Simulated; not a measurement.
# Sb (Antimony) (R-3m): equation of state

Aim: energy against volume of Sb (Antimony) in PBEsol, for its equilibrium volume and stiffness.

All numbers are computed with an electronic-structure code; they aren't measurements. Logs are shortened: lines on timing, memory, paths and dates and some standing lists are left out, and cuts for length are marked.

## Step 1: Starting point

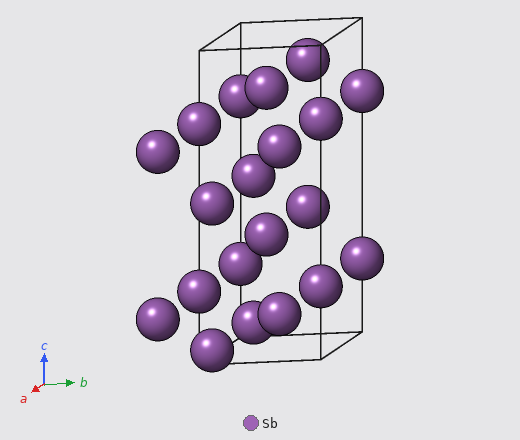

The structure, seen slightly off an axis (antimony purple).

## Step 2: Single point, PBEsol, 28.39 Å³/atom (volume scaled by 0.94)

Contents of input.yaml:

```yaml
crystal:
  lattice:
    - [2.1102243954, 1.2183386227, 3.6812845966]
    - [-2.1102243954, 1.2183386227, 3.6812845966]
    - [0.0, -2.4366772455, 3.6812845966]
  atoms:
    - { symbol: Sb, position: [0.76651, 0.76651, 0.76651] }
    - { symbol: Sb, position: [0.23349, 0.23349, 0.23349] }
hamiltonian:
  xc: pbesol
  pseudopotentials: { kind: paw }
kpoints:
  mp_grid: { grid: [8, 8, 8] }
scf:
  occupations: { method: fermi_dirac, width: 0.05 }
output:
  forces: true
  stress: true
  eigenvalues: true
```

Potentials or basis: built-in PAW.

Command:

```sh
> dft run input.yaml --threads 2 --pin off --max-ram 5632MiB --backend cpu --events-out ev --progress --plain --runs-dir out
```

Output:

```text
Warning: RAYON_NUM_THREADS=2 ignored (pool sized by the plan → 2); use --threads N
Engine: dft, x86_64-unknown-linux-gnu
Pseudopotentials: kind: paw
Pseudopotential: Sb, paw, valence charge 15, recommended cutoff 420 eV (normal), Sb.paw
Functional definition: PBEsol
  exchange = pbesol_x
  correlation = pbesol_c
Crystal: 2 atoms, lattice volume = 56.787 Å³
Basis set: ecut = 420 eV, 1111 PW (Γ), exchange–correlation on 60×60×60 points (8 copies of the dense FFT grid, shifted against one another)
Bands: 19, of which v1, the nominal top of the filled ones, is band 15 counted from 1 (14 counted from 0)
Symmetry: 12 space group operations
Space group: R-3m (ITA 166), of the structure as read, at distance tolerance 3.8e-5 Å
k-points: 65 of 512
Non-local potential: Sb, projectors of the file, l = 0: 2, l = 1: 2, l = 2: 2, l = 3: 2
PAW form: soft (Blöchl's): semilocal exchange-correlation on the pseudo side does not see the compensation charge
PAW frozen core: Sb, regenerated for the run's functional, and the local potential with it (the file was generated under x = pbe(κ = 0.804, μ = 0.2195149727645171), c = pbe(β = 0.06672455060314922))
PAW one-centre angular grid: Sb, 590 points (default); XC on 64 Gauss nodes
Initial density: superposition of atomic densities (neutral atoms: chi_scale 0, normalization atom), corrected by the library's trained network
Initial wavefunctions: pseudopotential atomic-orbital guess
Functional: x = pbesol(κ = 0.804, μ = 0.12345679012345678), c = pbesol(β = 0.046)
SCF iter   1: F=—  HF=-12816.133365 eV  |F-HF|=—  |Δ(HF+E_count)|=         —  Δρ=2.70e-3  dr2=2.81e-3  ethr=1.77e-3  ⟨swp⟩=6.4  Hψ=6544  notcnv=0
preconditioner: auto → Kerker (q_TF=auto, 2.453 Å⁻¹)  [metal: Δε(μ)=0.011 eV  Ē_g=8.980 eV  σ=0.050 eV  W_gap=0.06  n_scr=14 (ndim 8)  ℏωp=15.6 eV  f_vac=0.000  D(μ)=0.37/eV (n_scr^D=0)]
SCF iter   2: F=—  HF=-12816.130858 eV  |F-HF|=—  |Δ(HF+E_count)|=   2.51e-3  Δρ=1.83e-3  dr2=1.19e-3  ethr=9.37e-6  ⟨swp⟩=2.6  Hψ=2763  notcnv=0
SCF iter   3: F=—  HF=-12816.130619 eV  |F-HF|=—  |Δ(HF+E_count)|=   2.39e-4  Δρ=8.59e-4  dr2=2.10e-4  ethr=3.97e-6  ⟨swp⟩=2.0  Hψ=2214  notcnv=0
SCF iter   4: F=—  HF=-12816.130469 eV  |F-HF|=—  |Δ(HF+E_count)|=   1.50e-4  Δρ=2.89e-4  dr2=3.49e-5  ethr=6.99e-7  ⟨swp⟩=2.0  Hψ=2197  notcnv=0
SCF iter   5: F=—  HF=-12816.130455 eV  |F-HF|=—  |Δ(HF+E_count)|=   1.33e-5  Δρ=4.88e-5  dr2=2.72e-6  ethr=1.16e-7  ⟨swp⟩=2.0  Hψ=2213  notcnv=0
SCF iter   6: F=—  HF=-12816.130455 eV  |F-HF|=—  |Δ(HF+E_count)|=   1.03e-7  Δρ=1.56e-5  dr2=2.57e-7  ethr=9.08e-9  ⟨swp⟩=2.2  Hψ=1443  notcnv=0
SCF iter   7: F=-12816.130455 eV  HF=-12816.130455 eV  |F-HF|=7.89e-8  |Δ(HF+E_count)|=   5.02e-8  Δρ=1.57e-5  dr2=8.03e-8  ethr=3.33e-10  ⟨swp⟩=4.9  Hψ=4003  notcnv=0
SCF 1 converged in 7 iterations: F = -12816.130455 eV  dr2 = 8.03e-8
SCF converged after 7 iterations
Free energy (F): -12816.130455 eV
Harris-Foulkes:  -12816.130455 eV  (|F-HF|=7.89e-8)
Internal energy: -12816.127481 eV  (E = F + TS)
E sigma→0 (E₀):  -12816.128968 eV
Entropy (-TS):   -0.002974 eV (-1.487 meV/atom)
Fermi energy:    10.998521 eV
--- Per-component energies (eV) ---
  E_band       = -316.206509
  E_kinetic    = 416.942660
  E_local      = -3102.836777  (includes V_loc(G=0)·N_el)
  E_nonlocal   = 728.635977
  E_hartree    = 1412.048909
  E_xc         = -276.064712
  E_vxc        = -194.675529  (∫ρ·V_xc dr)
  E_paw        = -8999.486552  (= ΣΔE_a)
  E_vpaw       = -988.386408  (= ΣTr[D̂ρ^β])
  E_aug_tail   = -0.000004  (compensation charges beyond the density's cutoff)
  E_ewald      = -2996.030697
  E_core_change = 0.663714  (= ΣΔE_core)
  E_smearing   = -0.002974  (= −TS)
  E_closure    = 0.000000  (closes the sum)
  Σ components = -12816.130455   (vs F -12816.130455, Δ=0.00e0)
--- Forces (eV/Å), atoms counted from 1 ---
  atom   1  Sb     0.00000000     0.00000000    -0.45296792
  atom   2  Sb     0.00000000    -0.00000000     0.45296792
  max |Σ_I F_I| component: 2.78e-17 eV/Å
--- Stress (GPa, compression-positive) ---
        4.555369      -0.000000      -0.000000
        0.000000       4.555369       0.000000
        0.000000       0.000000       3.241941
  P = ⅓ Tr σ = 4.1176 GPa (41.176 kbar)
--- Band table (eV; the first three rows and the last of 65) ---
  k-point 0: bands = ["-18.5850", "-18.5850", "-18.4749", "-18.4749", "-18.4483", "-18.3332", "-18.3332", "-18.3294", "-18.2385", "-18.2385", "-2.3363", "6.3977", "8.6851", "9.0022", "9.0022", "13.0136", "13.7041", "13.7041", "15.9819"]
  k-point 1: bands = ["-18.5773", "-18.5742", "-18.4711", "-18.4684", "-18.4433", "-18.3384", "-18.3374", "-18.3336", "-18.2495", "-18.2467", "-2.1519", "5.5103", "8.7288", "8.9553", "9.3682", "12.9316", "13.2487", "13.2776", "15.3558"]
  k-point 2: bands = ["-18.5568", "-18.5433", "-18.4620", "-18.4507", "-18.4287", "-18.3550", "-18.3530", "-18.3408", "-18.2790", "-18.2684", "-1.6034", "3.8551", "8.7478", "8.8732", "9.8595", "12.2000", "12.2958", "12.3716", "15.7486"]
  k-point 64: bands = ["-18.5239", "-18.5239", "-18.4514", "-18.4514", "-18.4224", "-18.3527", "-18.3504", "-18.3504", "-18.3055", "-18.3055", "-0.6631", "1.6084", "9.5065", "9.5065", "10.5043", "10.9649", "10.9649", "12.1245", "18.0096"]
```

Wall time 1.1 s (2 threads of Intel Xeon 6975P-C (Granite Rapids), shared host); peak memory 0.4 GiB.

Results:

```yaml
Free_energy: -12816.1305 eV
Pressure: 4.1 GPa
Largest_force: 0.453 eV/Å
Band_gap_on_the_k_mesh: none (metal or under the smearing width)
```

## Step 3: Single point, PBEsol, 29.00 Å³/atom (volume scaled by 0.96)

input.yaml: that of step 2 with these lines changed.

```diff
@@ -2,5 +2,5 @@
   lattice:
-    - [2.1102243954, 1.2183386227, 3.6812845966]
-    - [-2.1102243954, 1.2183386227, 3.6812845966]
-    - [0.0, -2.4366772455, 3.6812845966]
+    - [2.1250856202, 1.2269187549, 3.7072099901]
+    - [-2.1250856202, 1.2269187549, 3.7072099901]
+    - [0.0, -2.4538375098, 3.7072099901]
   atoms:
```

Potentials or basis: built-in PAW.

Command:

```sh
> dft run input.yaml --threads 2 --pin off --max-ram 5632MiB --backend cpu --events-out ev --progress --plain --runs-dir out
```

Wall time 1.1 s (2 threads of Intel Xeon 6975P-C (Granite Rapids), shared host); peak memory 0.4 GiB.

Results (log left out):

- Free energy: -12816.1556 eV
- Pressure: 2.6 GPa
- Largest force: 0.329 eV/Å
- Band gap on the k mesh: none (metal or under the smearing width)

## Step 4: Single point, PBEsol, 29.60 Å³/atom (volume scaled by 0.98)

input.yaml: that of step 3 with these lines changed.

```diff
@@ -2,5 +2,5 @@
   lattice:
-    - [2.1250856202, 1.2269187549, 3.7072099901]
-    - [-2.1250856202, 1.2269187549, 3.7072099901]
-    - [0.0, -2.4538375098, 3.7072099901]
+    - [2.1397418462, 1.2353805309, 3.7327777635]
+    - [-2.1397418462, 1.2353805309, 3.7327777635]
+    - [0.0, -2.4707610619, 3.7327777635]
   atoms:
```

Command:

```sh
> dft run input.yaml --threads 2 --pin off --max-ram 5632MiB --backend cpu --events-out ev --progress --plain --runs-dir out
```

It took 1.2 s on 2 threads of Intel Xeon 6975P-C (Granite Rapids), shared host; peak memory 0.4 GiB.

Results (log left out):

```yaml
Free_energy: -12816.1699 eV
Pressure: 1.2 GPa
Largest_force: 0.213 eV/Å
Band_gap_on_the_k_mesh: none (metal or under the smearing width)
```

## Step 5: Single point, PBEsol, 30.21 Å³/atom

input.yaml: that of step 4 with these lines changed.

```diff
@@ -2,5 +2,5 @@
   lattice:
-    - [2.1397418462, 1.2353805309, 3.7327777635]
-    - [-2.1397418462, 1.2353805309, 3.7327777635]
-    - [0.0, -2.4707610619, 3.7327777635]
+    - [2.1542, 1.2437279499, 3.758]
+    - [-2.1542, 1.2437279499, 3.758]
+    - [0.0, -2.4874558998, 3.758]
   atoms:
```

Command:

```sh
> dft run input.yaml --threads 2 --pin off --max-ram 5632MiB --backend cpu --events-out ev --progress --plain --runs-dir out
```

It took 1.1 s on 2 threads of Intel Xeon 6975P-C (Granite Rapids), shared host; peak memory 0.41 GiB.

It converged, with:

| Quantity | Value |
| --- | --- |
| Free energy | -12816.1746 eV |
| Pressure | 0.0 GPa |
| Largest force | 0.104 eV/Å |
| Band gap on the k mesh | none (metal or under the smearing width) |

## Step 6: Single point, PBEsol, 30.81 Å³/atom (volume scaled by 1.02)

input.yaml: that of step 5 with these lines changed.

```diff
@@ -2,5 +2,5 @@
   lattice:
-    - [2.1542, 1.2437279499, 3.758]
-    - [-2.1542, 1.2437279499, 3.758]
-    - [0.0, -2.4874558998, 3.758]
+    - [2.1684666409, 1.2519647989, 3.7828881425]
+    - [-2.1684666409, 1.2519647989, 3.7828881425]
+    - [0.0, -2.5039295978, 3.7828881425]
   atoms:
@@ -19 +19,5 @@
   eigenvalues: true
+  write_density: true
+  write_potential: true
+  elf: true
+  volumetric_format: npy
```

Potentials or basis: built-in PAW.

Command:

```sh
> dft run input.yaml --threads 2 --pin off --max-ram 5632MiB --backend cpu --events-out ev --progress --plain --runs-dir out
```

It took 1.4 s on 2 threads of Intel Xeon 6975P-C (Granite Rapids), shared host; peak memory 0.42 GiB.

It converged, with:

```
Free energy            : -12816.1705 eV
Pressure               : -1.1 GPa
Band gap on the k mesh : none (metal or under the smearing width)
```

## Step 7: Single point, PBEsol, 31.41 Å³/atom (volume scaled by 1.04)

Contents of input.yaml:

```yaml
crystal:
  lattice:
    - [2.1825479877, 1.2600946682, 3.8074530396]
    - [-2.1825479877, 1.2600946682, 3.8074530396]
    - [0.0, -2.5201893365, 3.8074530396]
  atoms:
    - { symbol: Sb, position: [0.76651, 0.76651, 0.76651] }
    - { symbol: Sb, position: [0.23349, 0.23349, 0.23349] }
hamiltonian:
  xc: pbesol
  pseudopotentials: { kind: paw }
kpoints:
  mp_grid: { grid: [8, 8, 8] }
scf:
  occupations: { method: fermi_dirac, width: 0.05 }
output:
  forces: true
  stress: true
  eigenvalues: true
```

Command:

```sh
> dft run input.yaml --threads 2 --pin off --max-ram 5632MiB --backend cpu --events-out ev --progress --plain --runs-dir out
```

Run time: 1.1 s. Hardware: 2 threads of Intel Xeon 6975P-C (Granite Rapids), shared host; peak memory 0.41 GiB.

Results (log left out):

```yaml
Free_energy: -12816.1587 eV
Pressure: -2.0 GPa
Largest_force: 0.091 eV/Å
Band_gap_on_the_k_mesh: none (metal or under the smearing width)
```

## Step 8: Single point, PBEsol, 32.02 Å³/atom (volume scaled by 1.06)

input.yaml: that of step 7 with these lines changed.

```diff
@@ -2,5 +2,5 @@
   lattice:
-    - [2.1825479877, 1.2600946682, 3.8074530396]
-    - [-2.1825479877, 1.2600946682, 3.8074530396]
-    - [0.0, -2.5201893365, 3.8074530396]
+    - [2.1964499421, 1.2681209653, 3.8317049867]
+    - [-2.1964499421, 1.2681209653, 3.8317049867]
+    - [0.0, -2.5362419306, 3.8317049867]
   atoms:
```

Command:

```sh
> dft run input.yaml --threads 2 --pin off --max-ram 5632MiB --backend cpu --events-out ev --progress --plain --runs-dir out
```

Run time: 1.2 s. Hardware: 2 threads of Intel Xeon 6975P-C (Granite Rapids), shared host; peak memory 0.41 GiB.

The run converged. Its results:

```yaml
Free_energy: -12816.1399 eV
Pressure: -2.9 GPa
Largest_force: 0.177 eV/Å
Band_gap_on_the_k_mesh: none (metal or under the smearing width)
```

## Step 9: Equation of state, PBEsol

Potentials or basis: built-in PAW.

This step only gathers the single runs of the series.

What came out:

- Equilibrium volume: 30.21 Å³/atom
- Bulk modulus at fixed shape and positions: 57 GPa
- Pressure derivative of the bulk modulus: 4.6

Energy against volume, from the lowest point:
```
volume (Å³/atom)  energy (meV/atom)
          28.393              22.05
          28.998               9.46
          29.602               2.30
          30.206               0.00
          30.810               2.04
          31.414               7.95
          32.018              17.34
```

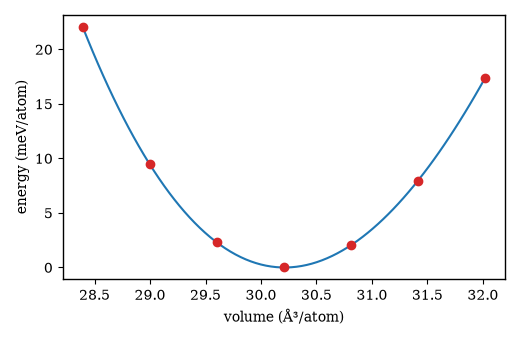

E(V) and its fit.

Caveat: the cell was scaled at fixed shape and fractional positions, which overstates the stiffness of a crystal with free parameters, most of all of layers and chains. Spin-orbit coupling is left out, which matters for the levels of Sb.
